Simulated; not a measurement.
System: TeRh.

Space group P6_3/mmc; the calculation finds a residual pressure of about 6 GPa at this fixed cell.

The calculation's input:

```
crystal:
  lattice:
    - [3.99, 0.0, 0.0]
    - [-1.995, 3.4554413611, 0.0]
    - [0.0, 0.0, 5.66]
  atoms:
    - { symbol: Te, position: [0.3333333333, 0.6666666667, 0.25] }
    - { symbol: Te, position: [0.6666666667, 0.3333333333, 0.75] }
    - { symbol: Rh, position: [0.0, 0.0, 0.0] }
    - { symbol: Rh, position: [0.0, 0.0, 0.5] }
basis:
  ecutwfc: 420
  fft_grid_basis: typed
kpoints:
  mp_grid: { grid: [9, 9, 6] }
hamiltonian:
  xc: pbe
  pseudopotentials: { kind: paw }
scf:
  occupations: { method: gaussian, width: 0.05 }
output:
  forces: true
  stress: true
  eigenvalues: true
  bader: true
  write_density: true
  volumetric_format: npy
  elf: true
```

Launched as:

```sh
dft run input.yaml --threads 1 --pin off --max-ram 3072MiB --backend cpu --events-out ev --progress --plain --runs-dir out
```

The picture shows the conventional cell (a = 3.99 Å, b = 3.99 Å, c = 5.66 Å, α = 90.00°, β = 90.00°, γ = 120.00°).

The calculation used DFT PBE, scalar-relativistic, plane waves, PAW.

What will a map of ρ − Σ ρ(atoms) show?

Rh–Te (2.70 Å): Δρ is +0.06 e/Å³ at the midpoint. Rh–Rh (2.83 Å): Δρ is +0.04 e/Å³ at the midpoint. Over the whole cell, outside the masked cores, the largest gain, 0.06 e/Å³, lies 1.3 Å from a rhodium nucleus and 1.4 Å from a tellurium one, and the largest loss, 0.06 e/Å³, lies 1.0 Å from a tellurium nucleus. In all about 0.25 e an atom is rearranged against the free atoms. Bader charges: Te +0.24 and Rh −0.24 e.

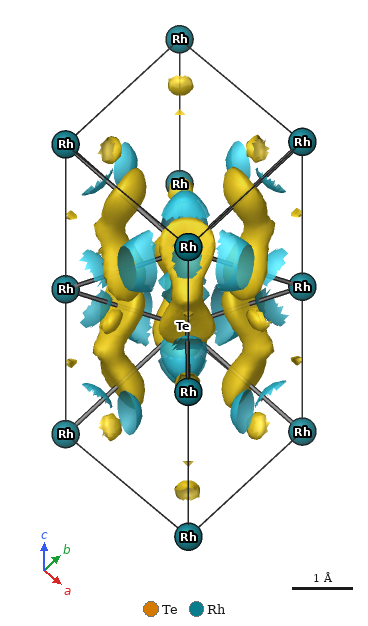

Computed deformation density: yellow surfaces at +0.04 and cyan ones at −0.04 e/Å³, in the conventional cell seen at an oblique angle (the regions close to the nuclei are left out).

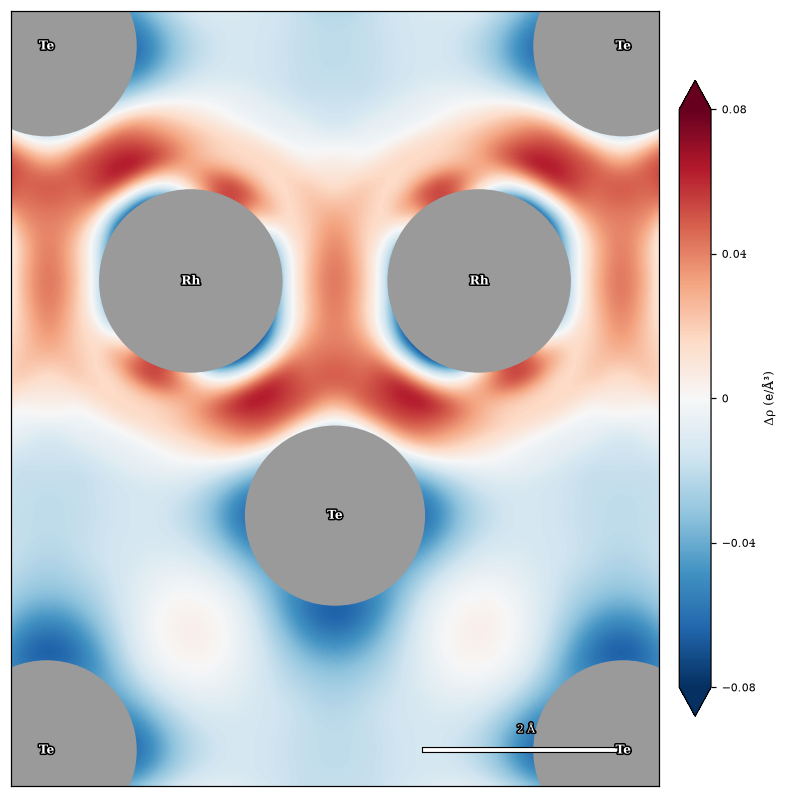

Computed deformation density: a map on the (110) plane of the conventional cell, with grey discs over the atomic cores.

Cores are masked to 0.9 Å (Te) and 0.9 Å (Rh).

In a PAW calculation such maps are meaningful between the atoms, not at the nuclei.

Cost: the run behind this (4 atoms in its input) took 26 s of wall time on one thread of Arm Neoverse V2, with a peak memory of 0.41 GiB. The host was shared, so the time is rough. The program was a development build.
